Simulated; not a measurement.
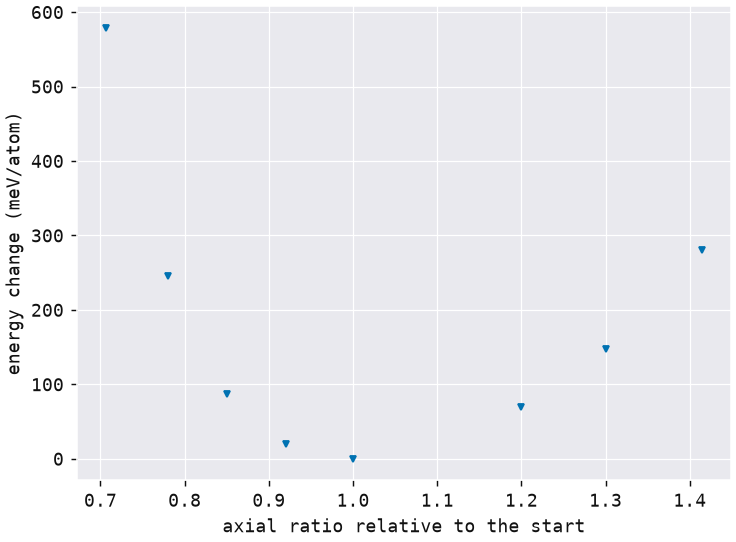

The figure shows the energy change against relative axial ratio for CoSi₂, space group Fm-3m (No. 225).

Structure:
```xyz
3
Lattice="0.0000 2.6799 2.6799 2.6799 0.0000 2.6799 2.6799 2.6799 0.0000" Properties=species:S:1:pos:R:3 pbc="T T T"
Co    0.0000    0.0000    0.0000
Si    1.3400    1.3400    1.3400
Si    4.0199    4.0199    4.0199
```

Method: deformation of a crystal at fixed volume, lengths along the axis scaled against those across it, fractional coordinates fixed, by plane-wave density functional theory with PAW datasets, free energies less that of the undisturbed cell, pressure positive in compression; scalar-relativistic. Level: PBE, no spin polarisation.

wave cutoff 420 eV; k mesh 18×18×18; occupations Gaussian; smearing width 0.15 eV; k shift (0, 0, 0) (mesh steps); start relaxed; path tetragonal; axis direction (0, 0, 1) (Cartesian unit vector).

From this curve and the settings, what does the calculation give for the pressure at the same points?

The pressure goes from 14.9 GPa at relative axial ratio 0.707 to 5.9 GPa at 1.414, not monotonically, with a low of 0.0 GPa at 1.000.

```
axial ratio relative to the start  pressure (GPa)
                            0.707            14.9
                            0.780             6.4
                            0.850             2.3
                            0.920             0.5
                            1.000             0.0
                            1.200             1.7
                            1.300             3.3
                            1.414             5.9
```

Caveats: no spin polarisation, a magnetic state may lie lower.

Cost: 8 of the runs behind this (PBE single point; inputs of 3 atoms) needed 5.8 to 14 s of wall time each (median 14 s), on one thread of AMD EPYC 7R43 (Zen 3). Launch command: `dft run input.yaml --threads 1 --pin off --max-ram 2560MiB --backend cpu --events-out ev --progress --plain --runs-dir out`. The hosts were shared, and the program was a development build.
